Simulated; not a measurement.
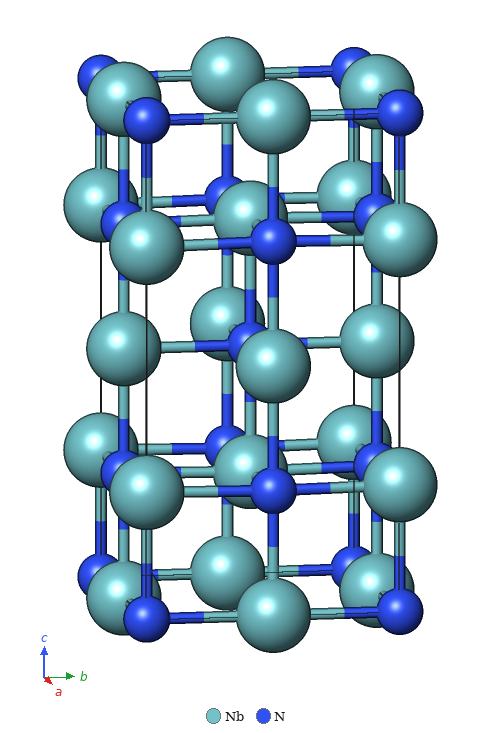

The image is a ball-and-stick drawing of a crystal, viewed slightly off an axis. One conventional unit cell is framed, with atoms on its boundary repeated. Cell: a = 4.40 Å, b = 4.40 Å, c = 8.66 Å, α = 90.00°, β = 90.00°, γ = 90.00°.

Origin of the cell: a structure listed in the Materials Project. Earlier steps of the study, as a rule a relaxation of our own, may have changed the cell and positions, so they can lie some per cent off the listed ones. The program was used for an electronic-structure calculation on it.

Q: Describe the crystal.

A: The formula is Nb$_{4}$N$_{3}$. The lattice is body-centred tetragonal and the space group I4/mmm (No. 139). Content of the cell: 8 Nb, 6 N (Z = 2). N is surrounded by six Nb in an octahedral arrangement at about 2.2 Å. Nb takes two kinds of site: 4c with four N in a square planar arrangement at about 2.2 Å; 4e with five N in a square pyramidal arrangement at about 2.2 Å. Some metal-metal contacts may not be counted. The bonds build a three-dimensional framework.

The calculation used DFT r2SCAN, scalar-relativistic, plane waves, PAW, with a basis cut at 500 eV, k-points about 0.17 Å⁻¹ apart, Gaussian smearing of 0.1 eV, no spin polarisation.

Q: What is the electronic character?

A: No gap: in this calculation bands cross the Fermi level.

Q: How charged are the atoms, by the Bader scheme?

A: Nb +1.20 to +1.54 e; N -1.84 to -1.78 e.

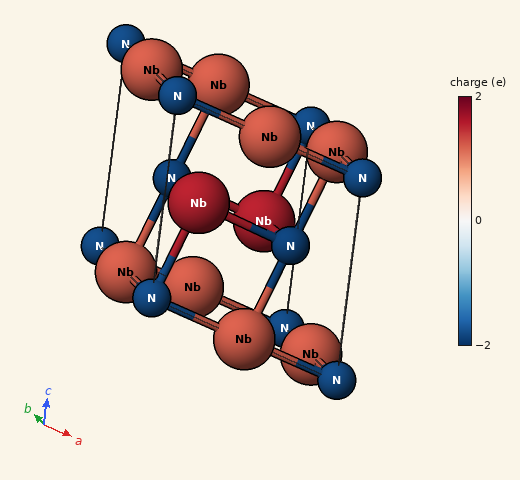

The atoms coloured by those charges. The run's cell of 7 atoms is drawn in a reduced setting, so axes and origin can differ from the first picture.

Q: Does this geometry sit at a stationary point of the energy?

A: No. The largest force is 0.32 eV/Å, on Nb. The pressure is -2.0 GPa, so the cell would contract.

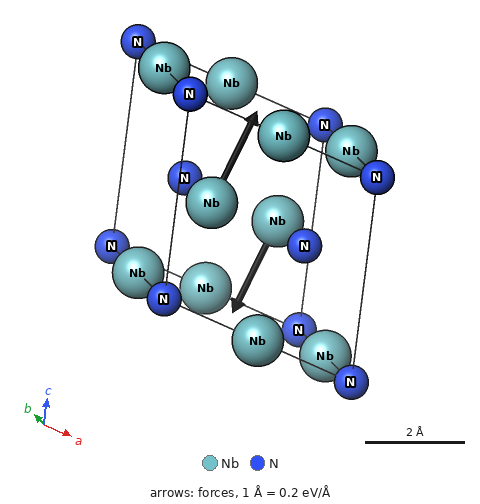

The forces as arrows. The run's cell of 7 atoms is drawn in a reduced setting, so axes and origin can differ from the first picture.

The r2SCAN single point behind this (7 atoms in its input) needed 3.8 min of wall time on one thread of Intel Xeon Platinum 8259CL (Skylake/Cascade Lake), with a peak memory of 1.4 GiB. Command: `dft run input.yaml --threads 1 --pin off --max-ram 2560MiB --backend cpu --events-out ev --progress --plain --runs-dir out`. The host was shared, and the program was a development build.
